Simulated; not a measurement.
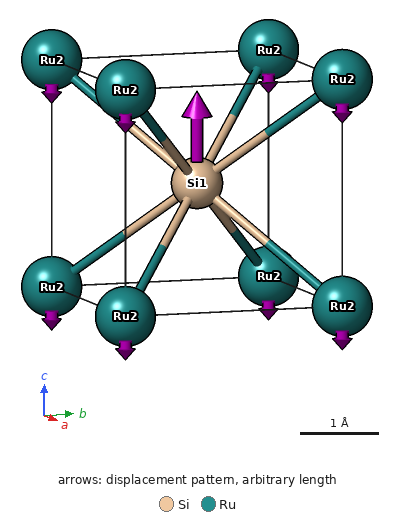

The lowest optical mode of solid SiRu, space group Pm-3m (No. 221), at the zone centre. The purple arrows are the displacements of the atoms (eigenvector over the root of the mass), of arbitrary overall length and sign. Style: ball-and-stick. Shown: the cell of the calculation, slightly off an axis.

The calculation used an electronic-structure code, DFT PBE, scalar-relativistic, plane waves, PAW. (plane-wave cutoff 420 eV; k-point mesh 18 × 18 × 18; occupations fermi dirac; smearing width 0.15 eV; no spin polarisation)

The frequencies depend somewhat on the k-mesh and the smearing.

Q: Is this crystal at a minimum with respect to the drawn distortion?

A: Yes: this softest mode has a real frequency, and so have all others here. That speaks for this wave vector alone: the rest of the zone isn't judged here. This is the T₁u mode (triply degenerate; one member of the set is drawn) at 224 cm⁻¹, the only optical level, infrared-active by symmetry. The Si sublattice moves against the Ru sublattice, along c; the kinetic energy is shared as Si 78 %, Ru 22 %. In this calculation the crystal has no gap, so free carriers would screen its infrared response.

The PBE phonon run behind this took 35 s of wall time on one thread of Intel Xeon Platinum 8488C (Sapphire Rapids), with a peak memory of 0.89 GiB. The command was `dft run input.yaml --threads 1 --pin off --max-ram 2560MiB --backend cpu --events-out ev --progress --plain --runs-dir out`. The host was shared with other jobs. The program was a development build.
